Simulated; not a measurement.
A periodic structure is given below.

```yaml
crystal:
  lattice:
    - [5.77602, 0.00000, 0.00000]
    - [0.00000, 5.77602, 0.00000]
    - [0.00000, 0.00000, 5.77602]
  atoms:
    - { symbol: Al, position: [0.00000, 0.00000, 0.00000] }
    - { symbol: Cu, position: [0.50000, 0.00000, 0.00000] }
    - { symbol: Cu, position: [0.25000, 0.75000, 0.75000] }
    - { symbol: Cu, position: [0.25000, 0.25000, 0.75000] }
    - { symbol: Al, position: [0.00000, 0.50000, 0.50000] }
    - { symbol: Cu, position: [0.50000, 0.50000, 0.50000] }
    - { symbol: Cu, position: [0.25000, 0.25000, 0.25000] }
    - { symbol: Cu, position: [0.25000, 0.75000, 0.25000] }
    - { symbol: Al, position: [0.50000, 0.00000, 0.50000] }
    - { symbol: Cu, position: [0.00000, 0.00000, 0.50000] }
    - { symbol: Cu, position: [0.75000, 0.75000, 0.25000] }
    - { symbol: Cu, position: [0.75000, 0.25000, 0.25000] }
    - { symbol: Al, position: [0.50000, 0.50000, 0.00000] }
    - { symbol: Cu, position: [0.00000, 0.50000, 0.00000] }
    - { symbol: Cu, position: [0.75000, 0.25000, 0.75000] }
    - { symbol: Cu, position: [0.75000, 0.75000, 0.75000] }
```

Summarise the structure in words.

The stoichiometry is AlCu3. Space group Fm-3m (No. 225), lattice face-centred cubic. Among the common structure types it is D0₃ (BiF₃ or Fe₃Al type). In the cell are 4 Al, 12 Cu, which makes 4 formula units. Al is linked to eight Cu in a cubic arrangement at 2.50 Å. Cu takes two kinds of site: 4b with eight Cu in a cubic arrangement at 2.50 Å; 8c with four Al and four Cu in a cubic arrangement (2.50 Å to Al, 2.50 Å to Cu). Some metal-metal contacts may not be counted. The bonds build a three-dimensional framework.

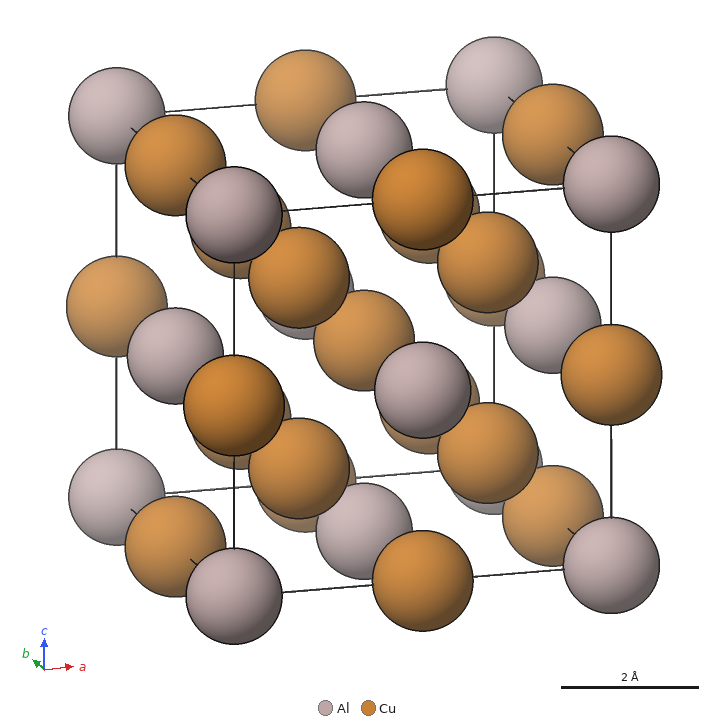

Spheres-only drawing of the structure, looking slightly off an axis. The conventional unit cell is drawn as a box. Colours: aluminium light grey, copper orange.

The structure was taken from a structure listed in the Materials Project. Earlier steps of the study may have refined or changed the cell and positions. It was run through an electronic-structure code as a DFT input.

At this level of theory the cell isn't at rest (compressed, at 6 GPa), so its distances can differ from those at equilibrium, the more so the softer the solid.

A run of the PBE single point behind this (4 atoms in its input) needed 0.84 s of wall time on one thread of Intel Xeon 6975P-C (Granite Rapids), with a peak memory of 0.36 GiB. Command: `dft run input.yaml --threads 1 --pin off --max-ram 2560MiB --backend cpu --events-out ev --progress --plain --runs-dir out`. The host was shared, so the time is rough. The program was a development build.
